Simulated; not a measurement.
# Zn2InGaO5: field-gradient calculation (part 1 of 2)

The run: field-gradient calculation of Zn2InGaO5 (18 atoms in the cell). Method and program: DFT, PBE, plane waves, PAW, no spin polarisation.

The structure derives from a Materials Project entry. Some settings of this run were made unusual or wrong on purpose.

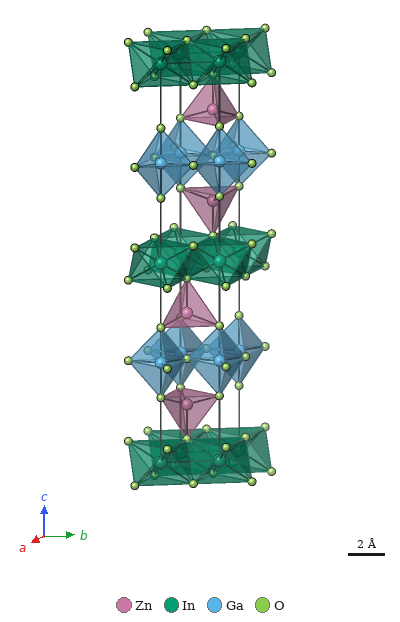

Fig. 1: The input geometry (polyhedral view of the cell of the calculation, seen slightly off an axis; polyhedra are completed across the faces of the cell).

## The input
```yaml
crystal:
  lattice:
    - [3.3461120018, 0.0, 0.0]
    - [-1.6730560009, 2.8978179974, 0.0]
    - [0.0, 0.0, 22.745469]
  atoms:
    - { symbol: Zn, position: [0.3333333333, 0.6666666667, 0.635433] }
    - { symbol: Zn, position: [0.3333333333, 0.6666666667, 0.864567] }
    - { symbol: Zn, position: [0.6666666667, 0.3333333333, 0.135433] }
    - { symbol: Zn, position: [0.6666666667, 0.3333333333, 0.364567] }
    - { symbol: In, position: [0.0, 0.0, 0.5] }
    - { symbol: In, position: [0.0, 0.0, 0.0] }
    - { symbol: Ga, position: [0.0, 0.0, 0.75] }
    - { symbol: Ga, position: [0.0, 0.0, 0.25] }
    - { symbol: O, position: [0.3333333333, 0.6666666667, 0.548136] }
    - { symbol: O, position: [0.0, 0.0, 0.662203] }
    - { symbol: O, position: [0.3333333333, 0.6666666667, 0.75] }
    - { symbol: O, position: [0.0, 0.0, 0.837797] }
    - { symbol: O, position: [0.3333333333, 0.6666666667, 0.951864] }
    - { symbol: O, position: [0.6666666667, 0.3333333333, 0.048136] }
    - { symbol: O, position: [0.0, 0.0, 0.162203] }
    - { symbol: O, position: [0.6666666667, 0.3333333333, 0.25] }
    - { symbol: O, position: [0.0, 0.0, 0.337797] }
    - { symbol: O, position: [0.6666666667, 0.3333333333, 0.451864] }
kpoints:
  mp_grid: { grid: [7, 7, 1] }
scf:
  occupations: { method: fermi_dirac, width: 0.02 }
  convergence: { dr2_threshold: 1.0e-14 }
  max_iter: 50
hamiltonian:
  xc: pbe
  pseudopotentials: { kind: paw }
output:
  forces: true
  stress: true
  populations: true
  efg:
    quadrupole_moments_barn: { Zn: 0.122, In: 0.772, Ga: 0.107, O: -0.02558 }
    contact_densities: true
```

Run on 1 thread of Arm Neoverse V2, 24 GiB of memory available, shared host.

Run as:
```bash
dft run input.yaml --threads 1 --pin off --max-ram 2560MiB --backend cpu --events-out ev --progress --plain --runs-dir out
```

## Output
```
In: output.efg is read without spin–orbit coupling, which moves field gradients at and beside such atoms by some per cent and up to a factor of two; PAW files take it under magnetization.noncollinear and magnetization.spin_orbit
Engine: dft, aarch64-unknown-linux-gnu
Pseudopotentials: kind: paw
Pseudopotential: Zn, paw, valence charge 12, recommended cutoff 420 eV (normal), Zn.paw
Pseudopotential: In, paw, valence charge 13, recommended cutoff 420 eV (normal), In.paw
Pseudopotential: Ga, paw, valence charge 13, recommended cutoff 420 eV (normal), Ga.paw
Pseudopotential: O, paw, valence charge 6, recommended cutoff 420 eV (normal), O.paw
Functional definition: PBE
  parameter kappa = 0.804
  parameter beta = 0.06672455060314922
  exchange = pbe_x(kappa = kappa, mu = beta*pi^2/3)
  correlation = pbe_c(beta = beta)
Crystal: 18 atoms, lattice volume = 220.550 Å³
Basis set: ecut = 420 eV, 4361 PW (Γ), exchange–correlation on 48×48×320 points (8 copies of the dense FFT grid, shifted against one another)
Bands: 98, of which v1, the nominal top of the filled ones, is band 80 counted from 1 (79 counted from 0)
Symmetry: 24 space group operations
Space group: P63/mmc (ITA 194), of the structure as read, at distance tolerance 6.0e-5 Å
k-points: 8 of 49
Non-local potential: Zn, projectors of the file, l = 0: 2, l = 1: 2, l = 2: 3, l = 3: 1
Non-local potential: In, projectors of the file, l = 0: 2, l = 1: 2, l = 2: 2, l = 3: 2
Non-local potential: Ga, projectors of the file, l = 0: 2, l = 1: 2, l = 2: 3, l = 3: 1
Non-local potential: O, projectors of the file, l = 0: 2, l = 1: 2, l = 2: 1
PAW form: soft (Blöchl's): semilocal exchange-correlation on the pseudo side does not see the compensation charge
PAW one-centre angular grid: Zn, 590 points (default); XC on 64 Gauss nodes
PAW one-centre angular grid: In, 590 points (default); XC on 64 Gauss nodes
PAW one-centre angular grid: Ga, 590 points (default); XC on 64 Gauss nodes
PAW one-centre angular grid: O, 110 points (default); XC on 64 Gauss nodes
Initial density: superposition of atomic densities (neutral atoms: chi_scale 0, normalization atom), corrected by the library's trained network
Initial wavefunctions: pseudopotential atomic-orbital guess
Functional: x = pbe(κ = 0.804, μ = 0.2195149727645171), c = pbe(β = 0.06672455060314922)
SCF iter   1: F=—  HF=-37715.900559 eV  |F-HF|=—  |Δ(HF+E_count)|=         —  Δρ=2.04e-3  dr2=3.03e-2  ethr=1.77e-3  ⟨swp⟩=6.0  Hψ=2860  notcnv=0  defer=1
preconditioner: auto → Resta (q_TF=auto, 2.586 Å⁻¹)  ε∞=5.6  [insulator: Δε(μ)=1.184 eV  Ē_g=14.745 eV  σ=0.020 eV  W_gap=1.00  n_scr=84 (ndim 8)  ℏωp=31.6 eV  f_vac=0.049  D(μ)=0.00/eV (n_scr^D=0)  ε∞_Penn≈5.6]
SCF iter   2: F=—  HF=-37715.899881 eV  |F-HF|=—  |Δ(HF+E_count)|=   6.78e-4  Δρ=1.02e-3  dr2=9.11e-3  ethr=1.89e-5  ⟨swp⟩=2.1  Hψ=1361  notcnv=0  defer=85
SCF iter   3: F=—  HF=-37715.898598 eV  |F-HF|=—  |Δ(HF+E_count)|=   1.28e-3  Δρ=6.91e-4  dr2=1.65e-3  ethr=5.69e-6  ⟨swp⟩=2.0  Hψ=1171  notcnv=0  defer=85
SCF iter   4: F=—  HF=-37715.898238 eV  |F-HF|=—  |Δ(HF+E_count)|=   3.60e-4  Δρ=1.96e-4  dr2=9.74e-5  ethr=1.03e-6  ⟨swp⟩=2.0  Hψ=1248  notcnv=0  defer=85
SCF iter   5: F=—  HF=-37715.898217 eV  |F-HF|=—  |Δ(HF+E_count)|=   2.08e-5  Δρ=1.29e-4  dr2=3.14e-5  ethr=6.09e-8  ⟨swp⟩=2.0  Hψ=1182  notcnv=0  defer=85
SCF iter   6: F=—  HF=-37715.898206 eV  |F-HF|=—  |Δ(HF+E_count)|=   1.20e-5  Δρ=4.44e-5  dr2=3.84e-6  ethr=1.96e-8  ⟨swp⟩=2.0  Hψ=1334  notcnv=0  defer=85
SCF iter   7: F=—  HF=-37715.898080 eV  |F-HF|=—  |Δ(HF+E_count)|=   1.26e-4  Δρ=1.59e-5  dr2=5.77e-7  ethr=2.40e-9  ⟨swp⟩=2.0  Hψ=1108  notcnv=0  defer=85
SCF iter   8: F=—  HF=-37715.898080 eV  |F-HF|=—  |Δ(HF+E_count)|=   4.24e-7  Δρ=1.12e-5  dr2=1.92e-7  ethr=3.61e-10  ⟨swp⟩=2.1  Hψ=1328  notcnv=0  defer=85
SCF iter   9: F=—  HF=-37715.898080 eV  |F-HF|=—  |Δ(HF+E_count)|=   3.15e-8  Δρ=3.36e-6  dr2=2.07e-8  ethr=1.20e-10  ⟨swp⟩=2.0  Hψ=1336  notcnv=0  defer=85
SCF iter  10: F=—  HF=-37715.898080 eV  |F-HF|=—  |Δ(HF+E_count)|=   1.51e-8  Δρ=1.62e-6  dr2=5.26e-9  ethr=1.30e-11  ⟨swp⟩=2.2  Hψ=1302  notcnv=0  defer=85
SCF iter  11: F=—  HF=-37715.898080 eV  |F-HF|=—  |Δ(HF+E_count)|=   4.86e-9  Δρ=4.51e-7  dr2=5.10e-10  ethr=3.29e-12  ⟨swp⟩=2.0  Hψ=1140  notcnv=0  defer=85
SCF iter  12: F=—  HF=-37715.898080 eV  |F-HF|=—  |Δ(HF+E_count)|=  7.79e-10  Δρ=1.60e-7  dr2=4.71e-11  ethr=3.19e-13 (applied; sched 1.00e-12)  ⟨swp⟩=2.0  Hψ=1285  notcnv=0  defer=88
SCF iter  13: F=—  HF=-37715.898080 eV  |F-HF|=—  |Δ(HF+E_count)|=  3.64e-11  Δρ=7.18e-8  dr2=1.08e-11  ethr=2.94e-14 (applied; sched 1.00e-12)  ⟨swp⟩=2.0  Hψ=1332  notcnv=0  defer=88
SCF iter  14: F=—  HF=-37715.898080 eV  |F-HF|=—  |Δ(HF+E_count)|=  1.46e-11  Δρ=2.68e-8  dr2=1.47e-12  ethr=6.75e-15 (applied; sched 1.00e-12)  ⟨swp⟩=2.0  Hψ=1312  notcnv=0  defer=88
SCF iter  15: F=—  HF=-37715.898080 eV  |F-HF|=—  |Δ(HF+E_count)|=  1.46e-11  Δρ=1.60e-8  dr2=4.57e-13  ethr=9.18e-16 (applied; sched 1.00e-12)  ⟨swp⟩=2.0  Hψ=1296  notcnv=0  defer=88
SCF iter  16: F=—  HF=-37715.898080 eV  |F-HF|=—  |Δ(HF+E_count)|=  7.28e-12  Δρ=5.32e-9  dr2=5.87e-14  ethr=2.85e-16 (applied; sched 1.00e-12)  ⟨swp⟩=2.0  Hψ=1316  notcnv=0  defer=88
SCF iter  17: F=—  HF=-37715.898080 eV  |F-HF|=—  |Δ(HF+E_count)|=  7.28e-12  Δρ=2.55e-9  dr2=1.10e-14  ethr=1.00e-12  ⟨swp⟩=9.6  Hψ=3184  notcnv=0
SCF iter  18: F=-37715.898080 eV  HF=-37715.898080 eV  |F-HF|=1.46e-11  |Δ(HF+E_count)|=  1.46e-11  Δρ=1.10e-9  dr2=2.45e-15  ethr=1.00e-12  ⟨swp⟩=3.2  Hψ=2027  notcnv=0
SCF 1 converged in 18 iterations: F = -37715.898080 eV  dr2 = 2.45e-15
  greatest PAW one-centre occupation: 0.998 electrons in one spin orbital (limit 2), on the Ga atom at site 7 (counted from 0), in its partial waves of l = 2
```

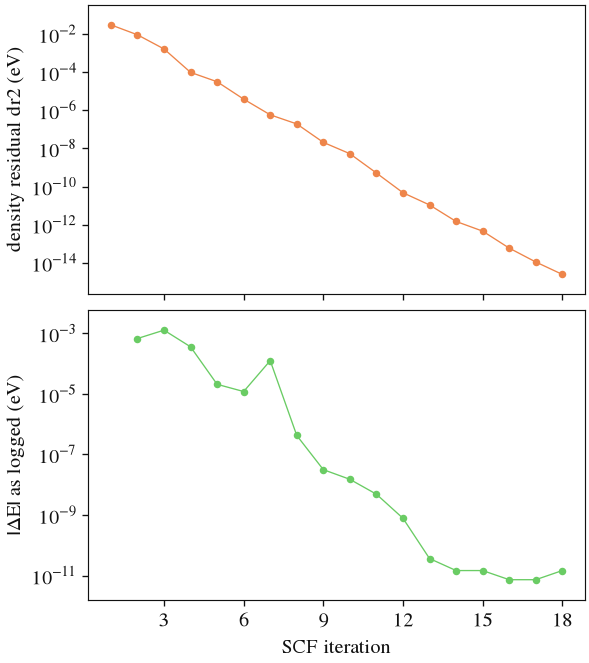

Fig. 2: Convergence of the self-consistent field: density residual dr2 and size of the energy change against the SCF iteration. The residual falls at every step.

```
SCF converged after 18 iterations
Free energy (F): -37715.898080 eV
Harris-Foulkes:  -37715.898080 eV  (|F-HF|=1.46e-11)
Internal energy: -37715.898080 eV  (E = F + TS)
E sigma→0 (E₀):  -37715.898080 eV
Fermi energy:    7.983941 eV
--- Per-component energies (eV) ---
  E_band       = 22.145217
  E_kinetic    = 2990.860320
  E_local      = -16266.015080  (includes V_loc(G=0)·N_el)
  E_nonlocal   = 4568.406355
  E_hartree    = 6816.652359
  E_xc         = -1841.849065
  E_vxc        = -1448.455638  (∫ρ·V_xc dr)
  E_paw        = -21229.633998  (= ΣΔE_a)
  E_vpaw       = -3455.977802  (= ΣTr[D̂ρ^β])
  E_aug_tail   = 0.022346  (compensation charges beyond the density's cutoff)
  E_ewald      = -12754.341317
  E_smearing   = -0.000000  (= −TS)
  E_closure    = 0.000000  (closes the sum)
  Σ components = -37715.898080   (vs F -37715.898080, Δ=0.00e0)
--- Forces (eV/Å), atoms counted from 1 ---
  atom   1  Zn     0.00000000    -0.00000000     0.01883538
  atom   2  Zn     0.00000000    -0.00000000    -0.01883538
  atom   3  Zn     0.00000000     0.00000000     0.01883538
  atom   4  Zn    -0.00000000     0.00000000    -0.01883538
  atom   5  In     0.00000000     0.00000000     0.00000000
  atom   6  In    -0.00000000    -0.00000000    -0.00000000
  atom   7  Ga    -0.00000000     0.00000000    -0.00000000
  atom   8  Ga    -0.00000000    -0.00000000     0.00000000
  atom   9  O      0.00000000    -0.00000000    -0.03002632
  atom  10  O      0.00000000    -0.00000000     0.01645091
  atom  11  O     -0.00000000     0.00000000    -0.00000000
  atom  12  O     -0.00000000    -0.00000000    -0.01645091
  atom  13  O     -0.00000000    -0.00000000     0.03002632
  atom  14  O      0.00000000     0.00000000    -0.03002632
  atom  15  O      0.00000000     0.00000000     0.01645091
  atom  16  O      0.00000000    -0.00000000     0.00000000
  atom  17  O      0.00000000     0.00000000    -0.01645091
  atom  18  O      0.00000000     0.00000000     0.03002632
  max |Σ_I F_I| component: 3.47e-17 eV/Å
--- Stress (GPa, compression-positive) ---
       -0.393724       0.000000      -0.000000
       -0.000000      -0.393724      -0.000000
       -0.000000      -0.000000      -0.792353
  P = ⅓ Tr σ = -0.5266 GPa (-5.266 kbar)
```

Timing: of two timed runs behind this (inputs of 18 atoms), the shorter took 18 s of wall time and the longer 23 s, on one thread of Arm Neoverse V2. The machines were shared, so the times are rough. The program was a development build.
